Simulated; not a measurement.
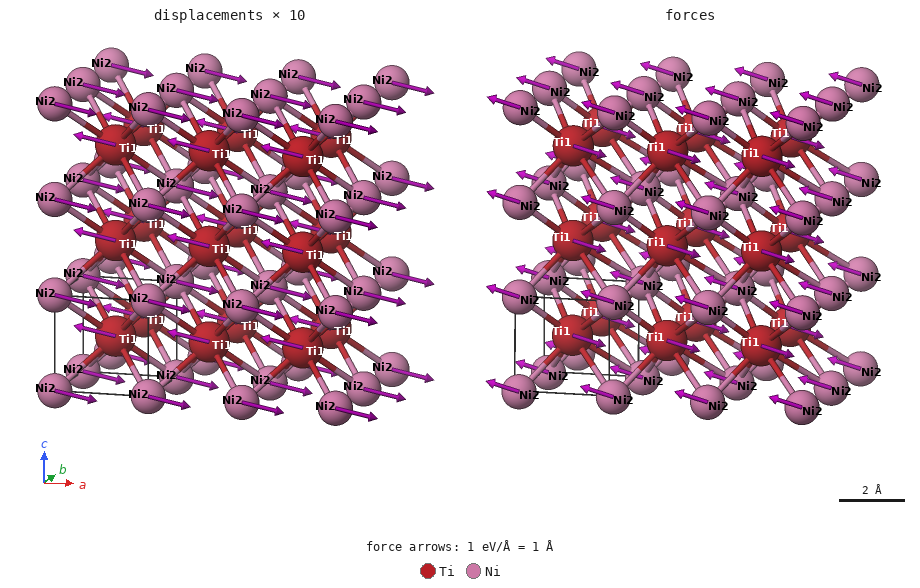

Left: solid TiNi (built on the TiNi-type type), with purple arrows for the displacements applied to it (without the part that the change of the cell carries along). Right: the displaced structure with the computed forces. Besides, the cell is strained by +1.3 % along [3 2 1], −1.1 % along [−1 0 3], −2.2 % roughly along [1 −2 0] (volume −2.0 %). A ball-and-stick model of the cell of the calculation, repeated 3 × 2 × 3 with one cell outlined, seen slightly off an axis.

Method: DFT PBE, scalar-relativistic, plane waves, PAW. Set-up: plane-wave cutoff 420 eV; k-point mesh 12 × 12 × 12; occupations gaussian; smearing width 0.05 eV; collinear spin.

How do the forces relate to the distortion?

Atoms are displaced by 0.14 Å relative to the cell: Ni2 0.14 Å along [3 1 −1], Ti1 0.14 Å along [−3 −1 1]. No relaxation follows. Energy change: +81.4 meV per atom. The pressure goes from 0.1 to 7.4 GPa. The principal stresses (compression positive) are 8.8 GPa along [1 2 −3], 8.0 GPa along [2 −3 −1], 5.4 GPa along [3 1 2]. The largest forces, 1.1 eV/Å, act on Ti1 and Ni2; on Ni2 it points along [−3 −1 1]. The forces point straight back along the displacements (cosine −1.00). Both are metals. Among the bonded contacts that change: Ni–Ti 2.607 → 2.363 to 2.851 Å. The space group (tolerance 0.01 Å) goes from Pm-3m (No. 221) to P1 (No. 1).

Of two timed runs behind this (PBE single point; inputs of 2 atoms), the shorter took 6.6 s of wall time and the longer 50 s, on 4 threads of Arm Neoverse V1. Launch command: `dft run input.yaml --threads 4 --pin off --max-ram 7168MiB --backend cpu --events-out ev --progress --plain --runs-dir out`. The hosts were shared, so the times are rough. The program was a development build.
